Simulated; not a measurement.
## Al$_{2}$Cu: a failed or faulty run and its cure

System: Al$_{2}$Cu (P4mm, 3 atoms in the cell).
Method of run A: DFT, PBEsol, plane waves, PAW, no spin polarisation.

The structure derives from a Materials Project entry. Some settings of this run were made unusual or wrong on purpose. Text and figures count atoms from 1; the logs count them from 0 in places.

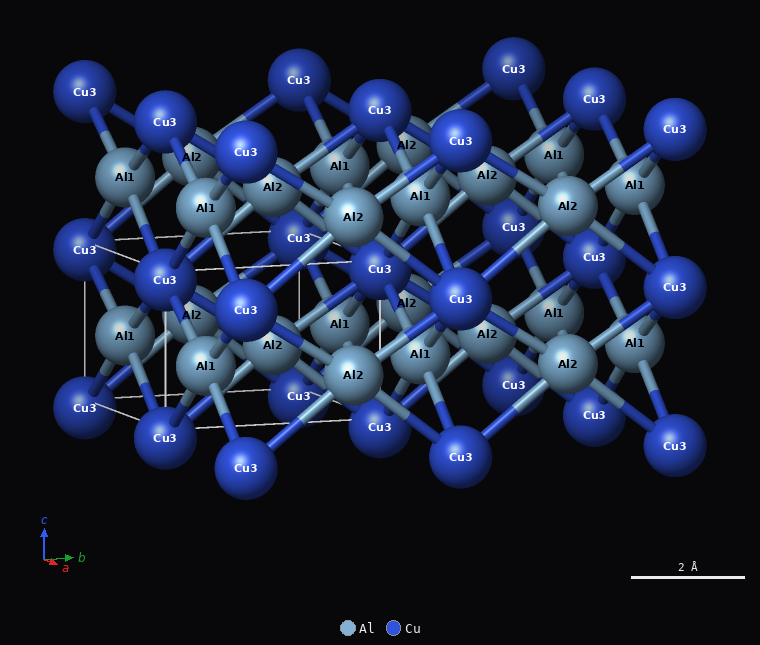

Fig. 1: The input geometry (ball-and-stick view of the cell of the calculation, repeated 2 × 2 × 2, seen slightly off an axis; atoms are numbered from 1 in the order of the input). An atom can appear more than once, as a periodic image.

**Input file, run A**
```yaml
crystal:
  lattice:
    - [4.0841721965, 0.0, 0.0]
    - [0.0, 4.0841721965, 0.0]
    - [0.0, 0.0, 2.8463947513]
  atoms:
    - { symbol: Al, position: [0.5, 0.0, 0.5] }
    - { symbol: Al, position: [0.0, 0.5, 0.5] }
    - { symbol: Cu, position: [0.0, 0.0, -0.0526982422] }
basis:
  ecutwfc: 420
kpoints:
  mp_grid: { grid: [1, 1, 1] }
hamiltonian:
  xc: pbesol
scf:
  occupations: { method: gaussian, width: 0.15 }
  max_iter: 60
output:
  forces: true
  eigenvalues: true
  stress: true
```

Launched with:
```bash
dft run input.yaml --threads 2 --pin off --max-ram 5120MiB --backend cpu --events-out ev --progress --plain --runs-dir out
```

Hardware: 2 threads of Arm Neoverse V1, 24 GiB of memory available, shared host.

**Output, shortened to warnings, some set-up lines, iterations and results (run A)**
```
Basis set: ecut = 420 eV, 929 PW (Γ), exchange–correlation on 60×60×40 points (8 copies of the dense FFT grid, shifted against one another)
Symmetry: 8 space group operations
k-points: 1
Initial density: superposition of atomic densities (neutral atoms: chi_scale 0, normalization atom), corrected by the library's trained network
[...]
SCF iter   1: F=—  HF=-7638.948327 eV  |F-HF|=—  |Δ(HF+E_count)|=         —  Δρ=3.38e-2  dr2=4.77e-1  ethr=1.77e-3  ⟨swp⟩=5.0  Hψ=82  notcnv=0
SCF iter   2: F=—  HF=-7638.851735 eV  |F-HF|=—  |Δ(HF+E_count)|=   9.66e-2  Δρ=1.23e-2  dr2=5.19e-2  ethr=1.77e-3  ⟨swp⟩=2.0  Hψ=36  notcnv=0
SCF iter   3: F=—  HF=-7638.849242 eV  |F-HF|=—  |Δ(HF+E_count)|=   2.49e-3  Δρ=6.30e-3  dr2=1.46e-2  ethr=2.08e-4  ⟨swp⟩=2.0  Hψ=26  notcnv=0
SCF iter   4: F=—  HF=-7638.850848 eV  |F-HF|=—  |Δ(HF+E_count)|=   1.61e-3  Δρ=6.71e-4  dr2=2.14e-4  ethr=5.84e-5  ⟨swp⟩=2.0  Hψ=27  notcnv=0
SCF iter   5: F=—  HF=-7638.851031 eV  |F-HF|=—  |Δ(HF+E_count)|=   1.84e-4  Δρ=2.06e-4  dr2=1.35e-5  ethr=8.54e-7  ⟨swp⟩=2.0  Hψ=20  notcnv=0
SCF iter   6: F=—  HF=-7638.851059 eV  |F-HF|=—  |Δ(HF+E_count)|=   2.80e-5  Δρ=2.64e-5  dr2=2.26e-7  ethr=5.39e-8  ⟨swp⟩=2.0  Hψ=23  notcnv=0
SCF iter   7: F=-7638.851060 eV  HF=-7638.851060 eV  |F-HF|=4.69e-9  |Δ(HF+E_count)|=   9.21e-7  Δρ=3.36e-6  dr2=6.29e-9  ethr=4.00e-10  ⟨swp⟩=6.0  Hψ=78  notcnv=0
SCF 1 converged in 7 iterations: F = -7638.851060 eV  dr2 = 6.29e-9
SCF converged after 7 iterations
Free energy (F): -7638.851060 eV
Harris-Foulkes:  -7638.851060 eV  (|F-HF|=4.69e-9)
Internal energy: -7638.766432 eV  (E = F + TS)
E sigma→0 (E₀):  -7638.808746 eV
Entropy (-TS):   -0.084628 eV (-28.209 meV/atom)
Fermi energy:    9.563479 eV
--- Per-component energies (eV) ---
  E_band       = -495.405369
  E_kinetic    = 344.789296
  E_local      = -6159.198249  (includes V_loc(G=0)·N_el)
  E_nonlocal   = 410.206169
  E_hartree    = 2767.364360
  E_xc         = -168.963669
  E_vxc        = -175.121741  (∫ρ·V_xc dr)
  E_paw        = -2532.799818  (= ΣΔE_a)
  E_vpaw       = -450.812301  (= ΣTr[D̂ρ^β])
  E_aug_tail   = 0.000241  (compensation charges beyond the density's cutoff)
  E_ewald      = -2300.409242
  E_core_change = 0.244480  (= ΣΔE_core)
  E_smearing   = -0.084628  (= −TS)
  E_closure    = 0.000000  (closes the sum)
  Σ components = -7638.851060   (vs F -7638.851060, Δ=0.00e0)
--- Forces (eV/Å), atoms counted from 1 ---
  atom   1  Al    -0.00000000     0.00000000    -0.64092807
  atom   2  Al    -0.00000000     0.00000000    -0.64092807
  atom   3  Cu     0.00000000    -0.00000000     1.28173229
  max |Σ_I F_I| component: 1.24e-4 eV/Å
--- Stress (GPa, compression-positive) ---
       50.597198      -0.000000      -0.000000
       -0.000000      50.597198      -0.000000
       -0.000000      -0.000000     -96.230619
  P = ⅓ Tr σ = 1.6546 GPa (16.546 kbar)
```

Question: Diagnose this run and give a change of the input that cures it.

Answer: A setting was made wrong on purpose: one k-point for a small cell (`kpoints.mp_grid.grid`). One point cannot sample the zone of a small cell. The run converged all the same; its numbers are those of the faulty input and shouldn't be used.

A run of the same system that converges differs from this input as follows (lines with − go, lines with + come):
```diff
-  mp_grid: { grid: [1, 1, 1] }
+  mp_grid: { grid: [12, 12, 16] }
-  max_iter: 60
```

**Output, shortened to warnings, some set-up lines, iterations and results (run B)**
```
Basis set: ecut = 420 eV, 929 PW (Γ), exchange–correlation on 60×60×40 points (8 copies of the dense FFT grid, shifted against one another)
Symmetry: 8 space group operations
k-points: 252 of 2304 (time reversal used)
Initial density: superposition of atomic densities (neutral atoms: chi_scale 0, normalization atom), corrected by the library's trained network
[...]
SCF iter   1: F=—  HF=-7637.902215 eV  |F-HF|=—  |Δ(HF+E_count)|=         —  Δρ=1.37e-2  dr2=5.74e-2  ethr=1.77e-3  ⟨swp⟩=5.2  Hψ=21623  notcnv=0
SCF iter   2: F=—  HF=-7637.893060 eV  |F-HF|=—  |Δ(HF+E_count)|=   9.16e-3  Δρ=1.27e-3  dr2=1.31e-3  ethr=2.29e-4  ⟨swp⟩=2.0  Hψ=8373  notcnv=0  defer=7
SCF iter   3: F=—  HF=-7637.892361 eV  |F-HF|=—  |Δ(HF+E_count)|=   6.98e-4  Δρ=1.57e-3  dr2=1.53e-3  ethr=5.25e-6  ⟨swp⟩=2.2  Hψ=6387  notcnv=0  defer=7
SCF iter   4: F=—  HF=-7637.892048 eV  |F-HF|=—  |Δ(HF+E_count)|=   3.14e-4  Δρ=5.35e-4  dr2=2.42e-4  ethr=5.25e-6  ⟨swp⟩=1.7  Hψ=5407  notcnv=0  defer=7
SCF iter   5: F=—  HF=-7637.892005 eV  |F-HF|=—  |Δ(HF+E_count)|=   4.23e-5  Δρ=1.26e-4  dr2=1.46e-5  ethr=9.68e-7  ⟨swp⟩=1.8  Hψ=4787  notcnv=0  defer=7
SCF iter   6: F=—  HF=-7637.892047 eV  |F-HF|=—  |Δ(HF+E_count)|=   4.11e-5  Δρ=2.58e-5  dr2=5.74e-7  ethr=5.84e-8  ⟨swp⟩=2.4  Hψ=6275  notcnv=0  defer=7
SCF iter   7: F=-7637.892046 eV  HF=-7637.892046 eV  |F-HF|=6.49e-9  |Δ(HF+E_count)|=   9.67e-8  Δρ=5.57e-6  dr2=1.71e-8  ethr=4.00e-10  ⟨swp⟩=5.6  Hψ=18373  notcnv=0
SCF 1 converged in 7 iterations: F = -7637.892046 eV  dr2 = 1.71e-8
SCF converged after 7 iterations
Free energy (F): -7637.892046 eV
Harris-Foulkes:  -7637.892046 eV  (|F-HF|=6.49e-9)
Internal energy: -7637.882777 eV  (E = F + TS)
E sigma→0 (E₀):  -7637.887412 eV
Entropy (-TS):   -0.009269 eV (-3.090 meV/atom)
Fermi energy:    9.541309 eV
--- Per-component energies (eV) ---
  E_band       = -493.262215
  E_kinetic    = 346.677537
  E_local      = -6159.213861  (includes V_loc(G=0)·N_el)
  E_nonlocal   = 407.091428
  E_hartree    = 2768.037709
  E_xc         = -168.779532
  E_vxc        = -175.011544  (∫ρ·V_xc dr)
  E_paw        = -2531.531537  (= ΣΔE_a)
  E_vpaw       = -448.876336  (= ΣTr[D̂ρ^β])
  E_aug_tail   = 0.000241  (compensation charges beyond the density's cutoff)
  E_ewald      = -2300.409242
  E_core_change = 0.244480  (= ΣΔE_core)
  E_smearing   = -0.009269  (= −TS)
  E_closure    = 0.000000  (closes the sum)
  Σ components = -7637.892046   (vs F -7637.892046, Δ=0.00e0)
--- Forces (eV/Å), atoms counted from 1 ---
  atom   1  Al    -0.00000000     0.00000000    -0.45388298
  atom   2  Al    -0.00000000     0.00000000    -0.45388298
  atom   3  Cu     0.00000000    -0.00000000     0.90778704
  max |Σ_I F_I| component: 2.11e-5 eV/Å
--- Stress (GPa, compression-positive) ---
        1.310744       0.000000       0.000000
        0.000000       1.310744       0.000000
        0.000000       0.000000      -0.098241
  P = ⅓ Tr σ = 0.8411 GPa (8.411 kbar)
```

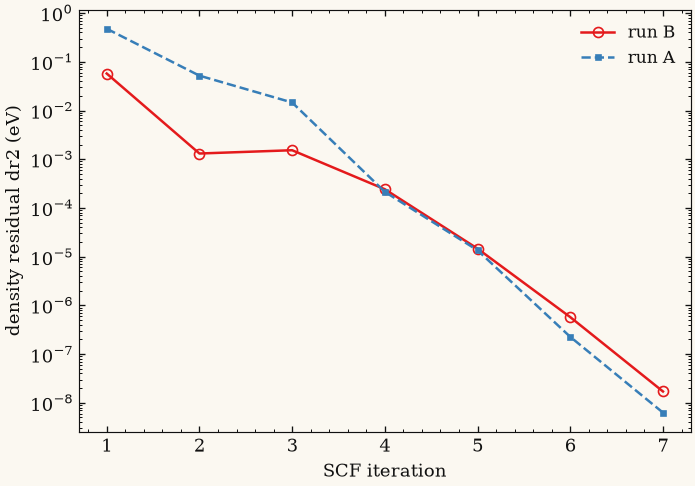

Fig. 2: Convergence of the two runs: density residual dr2 against the SCF iteration. Run B takes 7 iterations in all, and run A takes 7.

**The two runs side by side**

| quantity | run A | run B |
| --- | --- | --- |
| outcome | converged | converged |
| free energy per atom (eV) | −2546.2837 | −2545.9640 |
| energy per atom, smearing taken to zero (eV) | −2546.2696 | −2545.9625 |
| gap on the mesh (eV) | 0.00 | 0.00 |
| pressure (GPa) | 1.65 | 0.84 |
| largest force (eV/Å) | 1.282 | 0.908 |
| SCF iterations | 7 | 7 |
| irreducible k-points | 1 | 252 |
| plane waves at Γ | 929 | 929 |

The free energy of run B is 319.7 meV per atom higher, which comes mainly from the change of mesh; a solver setting shouldn't move a converged energy. The pressure goes from 1.65 to 0.84 GPa. The largest force goes from 1.282 to 0.908 eV/Å. The number of SCF iterations is the same. The irreducible k-points go from 1 to 252.

Run times: of two timed runs behind this (inputs of 3 atoms), the shorter took 0.44 s of wall time and the longer 11 s, on 2 threads of Arm Neoverse V1. For example: PBEsol single point, 11 s. The machines were shared, so the times are rough. The program was a development build.
